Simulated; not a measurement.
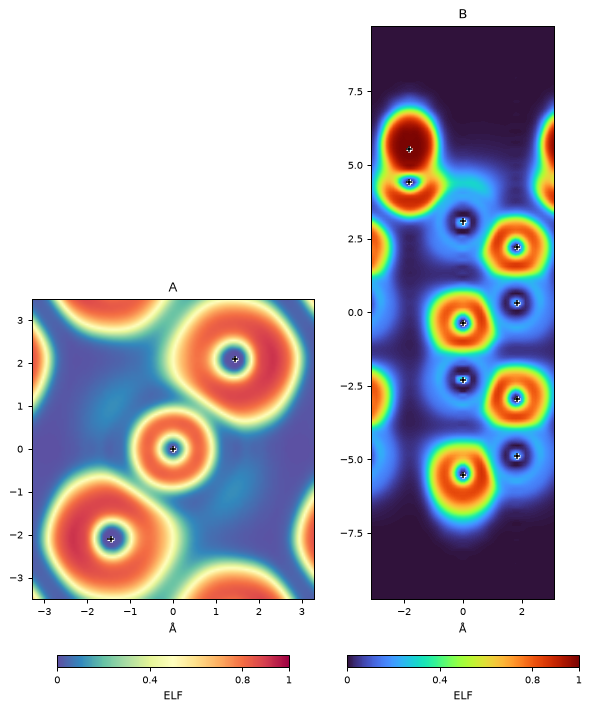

The ELF of 2 systems, each on a plane through atoms (crosses mark nuclei in the plane).

Theory: DFT PBEsol, scalar-relativistic, plane waves, PAW.

System 1: Ga4HCN4 (slab), the (110) plane of the calculation cell, a cut from vacuum to vacuum. Relaxed with some atoms or directions held in place (force components of up to 1.8 eV/Å remain); spin-polarised.

System 2: ZrS2, the (110) plane of the conventional cell. Space group P-3m1.

```
Zr S
1.0
     3.62739    0.00000    0.00000
    -1.81369    3.14141    0.00000
     0.00000    0.00000    5.88079
Zr S
1 2
Direct
  0.00000 0.00000 0.00000
  0.33333 0.66667 0.24709
  0.66667 0.33333 0.75291
```

**Which map belongs to which system?**

Panel A is system 2, ZrS2: the plane holds Zr and S. Zr–S (2.55 Å): the ELF peaks at about 0.85 in the valence shell of S, 0.8 Å from its nucleus, and is about 0.40 at the midpoint. Panel B is system 1, Ga4HCN4: the plane holds N, Ga, C and H. C–H (1.11 Å): the ELF is about 1 at the midpoint; an ordinary covalent bond to hydrogen.

Wall-clock times: PBEsol single point (3 atoms), 42 s on one thread of Intel Xeon at 2.5 GHz (Skylake/Cascade Lake); PBEsol relaxation (10 atoms), 1.8 min on 2 threads of Intel Xeon 6975P-C (Granite Rapids). This isn't a like-for-like benchmark. The hosts were shared, and the program was a development build.
